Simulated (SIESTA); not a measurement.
## MoSi$_{2}$: 7 runs along one coordinate

System: MoSi$_{2}$ (3 atoms in the cell).
Method: Kohn-Sham DFT of a periodic cell, LDA, PseudoDojo 0.4 standard, converted to PSML, no spin polarisation (SIESTA 5.4.2).

The 7 runs differ only in the geometry, by an even scaling of the cell at fixed fractional positions. The structure derives from an entry of the Crystallography Open Database.

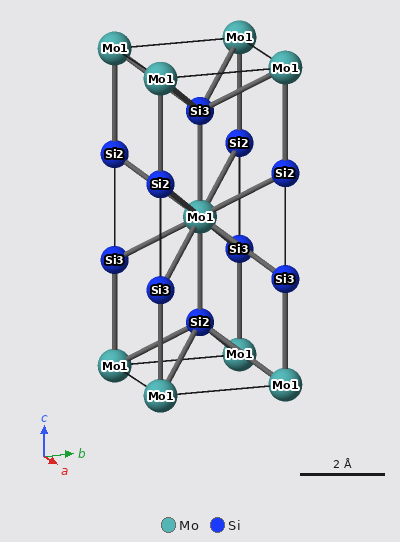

Figure 1. The structure of run 4 (ball-and-stick view of the cell 2 times as large as that of the calculation, set on its symmetry axes, seen slightly off an axis; atoms are numbered from 1 in the order of the input). An atom can appear more than once, as a periodic image.

### Input of run 4
```
SystemName                      Si2Mo
SystemLabel                     Si2Mo
NumberOfSpecies                 2
NumberOfAtoms                   3
%block ChemicalSpeciesLabel
  1  42 Mo
  2  14 Si
%endblock ChemicalSpeciesLabel

LatticeConstant                 1.0 Ang
%block LatticeVectors
    -1.6000000000     1.6000000000     3.9305000000
     1.6000000000    -1.6000000000     3.9305000000
     1.6000000000     1.6000000000    -3.9305000000
%endblock LatticeVectors
AtomicCoordinatesFormat         Fractional
%block AtomicCoordinatesAndAtomicSpecies
     0.0000000000     0.0000000000     0.0000000000  1  Mo
     0.6670000000     0.6670000000     0.0000000000  2  Si
     0.3330000000     0.3330000000     0.0000000000  2  Si
%endblock AtomicCoordinatesAndAtomicSpecies

%block kgrid.MonkhorstPack
   12   0   0  0.0
    0  12   0  0.0
    0   0  12  0.0
%endblock kgrid.MonkhorstPack
XC.Functional                   LDA
XC.Authors                      PW92
PAO.BasisSize                   DZP
PAO.EnergyShift                 0.003 Ry
Mesh.Cutoff                     800 Ry
OccupationFunction              FD
ElectronicTemperature           0.05 eV
MaxSCFIterations                120
SCF.MustConverge                false
SCF.Mixer.Method                Pulay
SCF.Mixer.Weight                0.25
SCF.Mixer.History               8
SCF.DM.Tolerance                5.0e-05
SCF.H.Tolerance                 1.0e-03 eV
WriteForces                     true
Charge.Mulliken                 end
BandLinesScale                  ReciprocalLatticeVectors
%block BandLines
    1    0.000000   0.000000   0.000000  \Gamma
   13    0.000000   0.000000   0.500000  X
    2   -0.082854   0.082854   0.500000  Y
    8   -0.291427   0.291427   0.291427  S
   11    0.000000   0.000000   0.000000  \Gamma
    8    0.500000   0.500000  -0.500000  Z
    8    0.291427   0.708573  -0.291427  S1
    4    0.000000   0.500000   0.000000  N
    9    0.250000   0.250000   0.250000  P
    4    0.500000   0.500000  -0.082854  Y1
   11    0.500000   0.500000  -0.500000  Z
    1    0.000000   0.000000   0.500000  X
    4    0.250000   0.250000   0.250000  P
%endblock BandLines
%block PAO.Basis
  Mo 5
  n=4 0 2
    3.234 0.000
  n=5 0 2
    8.826 0.000
  n=4 1 2
    3.729 0.000
  n=5 1 1
    8.826
  n=4 2 2
    6.749 0.000
%endblock PAO.Basis
```

Command:
```bash
siesta < Si2Mo.fdf > Si2Mo.out 2>&1
```

Run 2 has the same physical settings and fractional positions; its lattice vectors (Å) are:
```
  -1.578376    1.578376    3.877379
   1.578376   -1.578376    3.877379
   1.578376    1.578376   -3.877379
```

### Results, with one run withheld

| run | volume per atom (Å³) | free energy per atom, from the lowest run given (meV) | pressure (GPa) |
| --- | --- | --- | --- |
| 1 | 12.611 | 13.76 | 9.29 |
| 2 | 12.879 | ? | ? |
| 3 | 13.148 | 0.00 | −0.68 |
| 4 | 13.416 | 4.73 | −4.87 |
| 5 | 13.684 | 16.11 | −8.63 |
| 6 | 13.953 | 33.48 | −12.02 |
| 7 | 14.221 | 56.21 | −15.05 |

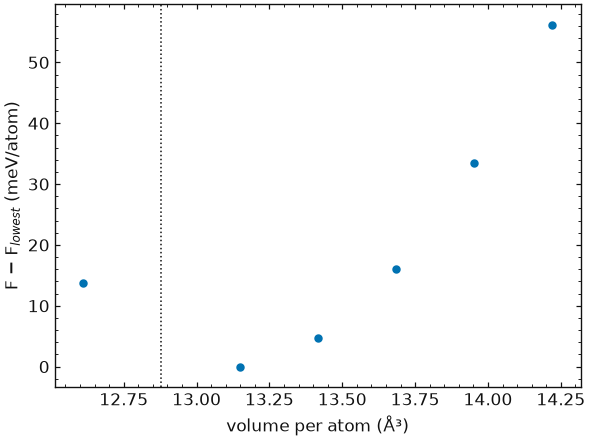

Figure 2. Free energy per atom of the runs given; the dotted line marks run 2.

Estimate the energy of run 2 from the others.

A cubic polynomial in V^(−2/3) (the Birch–Murnaghan form), fitted to the 6 runs given, misses them by at most 0.02 meV per atom. With x = V^(−2/3) − 0.17648 Å⁻², it reads F = 7.1661 − 4247.8 x + 6.205e+05 x² + 6.2662e+05 x³ (meV per atom). At run 2 it gives 2.74 meV per atom, and the run itself gives 2.71. The slope of the fit gives a pressure −dF/dV of 4.02 GPa there, and the run prints 4.02 GPa. The fit has its minimum at 13.107 Å³ per atom, where V d²F/dV² gives 220 GPa. Cell shape and fractional positions are held, so this is the stiffness under even scaling; the relaxed bulk modulus wasn't computed.

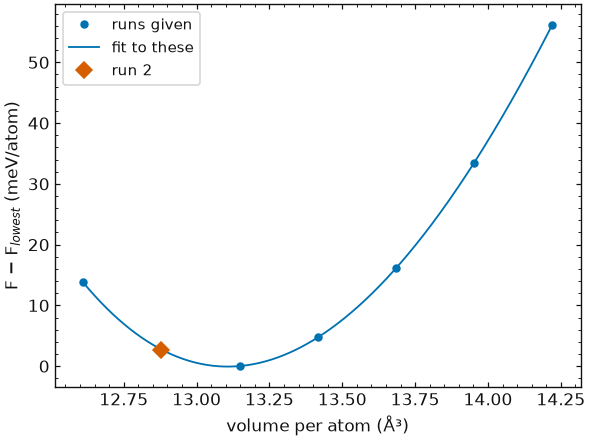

Figure 3. The fit and the withheld run.

### Some lines of the output (run 2)
```
[...]
outcell: Cell volume (Ang**3)        :     38.6384
stepf: Fermi-Dirac step function
siesta: Etot    =     -2144.318579
siesta: FreeEng =     -2144.322130
        iscf     Eharris(eV)        E_KS(eV)     FreeEng(eV)     dDmax    Ef(eV) dHmax(eV)
siesta: E_KS(eV) =            -2148.0238
siesta: E_KS - E_eggbox =     -2148.0238
siesta: Etot    =     -2148.023788
siesta: FreeEng =     -2148.026019
siesta:         Fermi =      -6.117934
siesta: Cell volume =         38.638387 Ang**3
    Orbital volume contribution        =           3.906968 eV
```

Notes: Points of doubt noted for this run: mulliken charges mean little with such far-reaching orbitals. With a small basis of atomic orbitals these values can differ much from converged plane-wave results.

Timing: 5 of the runs behind this (LDA single point; inputs of 3 atoms) took 2.7 to 3.6 min of wall time each (median 2.8 min), on one thread of Arm Neoverse V2. Launch command of the longest: `siesta Si2Mo.fdf > Si2Mo.out 2>&1`. The hosts were shared with other jobs.
